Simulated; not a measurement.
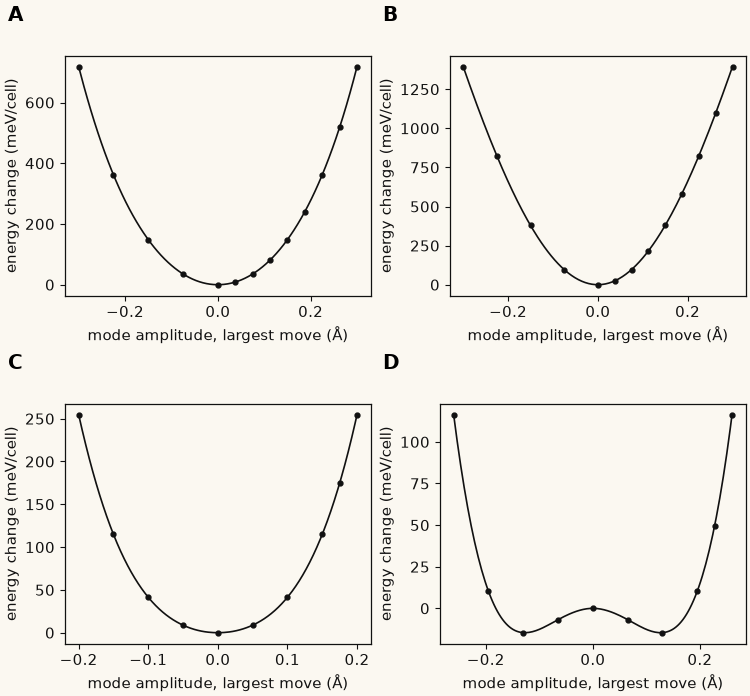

Each panel shows the energy change against mode amplitude for one of these solids: AlCu₃, Fm-3m (No. 225), 12.1 Å³/atom; AlN, F-43m (No. 216), 10.4 Å³/atom; SnSe, P4/nmm (No. 129), 50.5 Å³/atom; TiO₂, I4_1/amd (No. 141), 11.4 Å³/atom.

Computed with an electronic-structure code: a normal mode of the cell frozen into a crystal at growing amplitude, by plane-wave density functional theory with PAW datasets, free energies less that of the undisturbed cell, pressure positive in compression; scalar-relativistic. Level: r2SCAN, no spin polarisation.

Q: Match the panels to the solids.

A: A is AlCu₃ (energy change from 0.0 meV/cell to 718.3 meV/cell); B is AlN (energy change from 0.0 meV/cell to 1394.8 meV/cell); C is TiO₂ (energy change from 0.0 meV/cell to 254.8 meV/cell); D is SnSe (energy change from −14.6 meV/cell to 116.4 meV/cell).

For AlN, limits of the calculation: reference crystal is not relaxed.

Time and hardware: 30 of the runs behind this (r2SCAN single point; inputs of 2 to 8 atoms) took 6.4 s to 2.3 min of wall time each (median 80 s), on 1 to 2 threads of AMD EPYC (Zen 3) or Intel Xeon at 2.5 GHz (Skylake/Cascade Lake). The hosts were shared with other jobs. The program was a development build.
